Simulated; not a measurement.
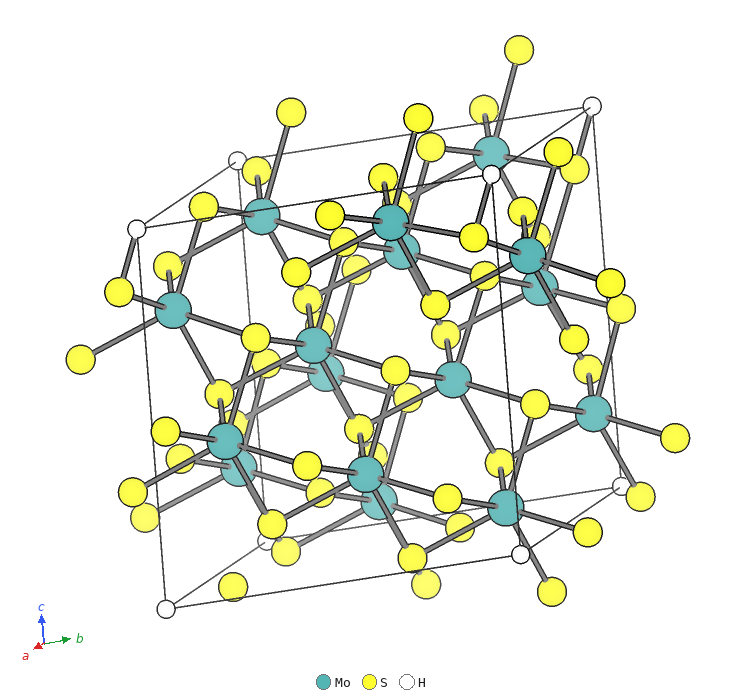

We look at a ball-and-stick model of the crystal slightly off an axis. The simulation cell is drawn as a box. Some atoms of the next cells are drawn as well.

The cell is given by a = 9.158 Å, b = 9.158 Å, c = 9.158 Å, α = 73.12°, β = 73.12°, γ = 73.12°.

Sticks mark H–S up to 1.66 Å, Mo–S up to 3.02 Å (cut-off distances).

The composition is Mo12HS24.

Question: To which atoms is each H bonded?

Answer: Each H has one S at about 1.4 Å.

Question: Which atoms are bonded to Mo?

Answer: Six S in a distorted trigonal prismatic arrangement at about 2.4 to 2.8 Å. Not all metal-metal contacts are counted.

Question: Describe the connectivity.

Answer: The bonds build Mo12HS24 layers parallel to (111).

Starting structure: a structure listed in the Materials Project, repeated into a supercell with a point defect put in. The atoms were relaxed in a fixed cell with the program, DFT PBE+D3(BJ), scalar-relativistic, plane waves, PAW.

The PBE+D3(BJ) relaxation behind this (37 atoms in its input) took 3.2 min of wall time on 4 threads of Arm Neoverse V1, with a peak memory of 2.6 GiB. The host was shared, so the time is rough. The program was a development build.
